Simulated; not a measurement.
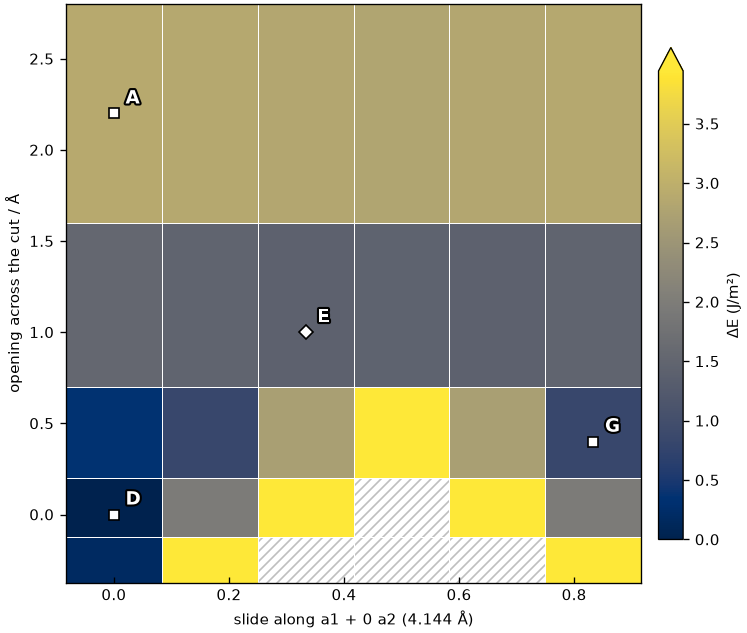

InGaAs2 (P-4m2, No. 115; 8 atoms in the cell). Rigid slide and opening across a plane, one cut a cell; the plane is (0 0 1) of the conventional cell, and the faces at the cut hold Ga and As. Coordinates scanned: (1) slide along a1 + 0 a2 (4.144 Å); (2) opening across the cut. Nothing is relaxed (rigid halves). The grid has 6 × 5 points; 17 points were computed and 9 follow by symmetry. At 4 points there is no value (left out of the scan, as a rule where atoms come close). Points are written as (first, second). All energies are given in J/m² relative to the lowest grid point. These are results of DFT PBEsol, scalar-relativistic, plane waves, PAW, not measurements. Settings: cutoff 420 eV, k-mesh 9×9×4 in the order of the run's cell vectors, gaussian smearing 0.15 eV, no spin polarisation.

Drawn: one coloured cell a grid point, one colour for all values above the top of the scale, hatched blanks where no value was computed, lettered points.

Q: Rank the lettered points by energy, lowest first.

A: D (0.00 J/m²), G (0.82 J/m²), E (1.41 J/m²), A (2.88 J/m²).

PAW datasets: the set soft_1.

Run time: the run behind this (8 atoms in its input) took 42 min on 2 threads of Arm Neoverse N1. Command: `dft run input.yaml --threads 2 --pin off --max-ram 4096MiB --backend cpu --events-out ev --progress --plain --runs-dir out`. The host was shared, so the time is rough. The program was a development build.
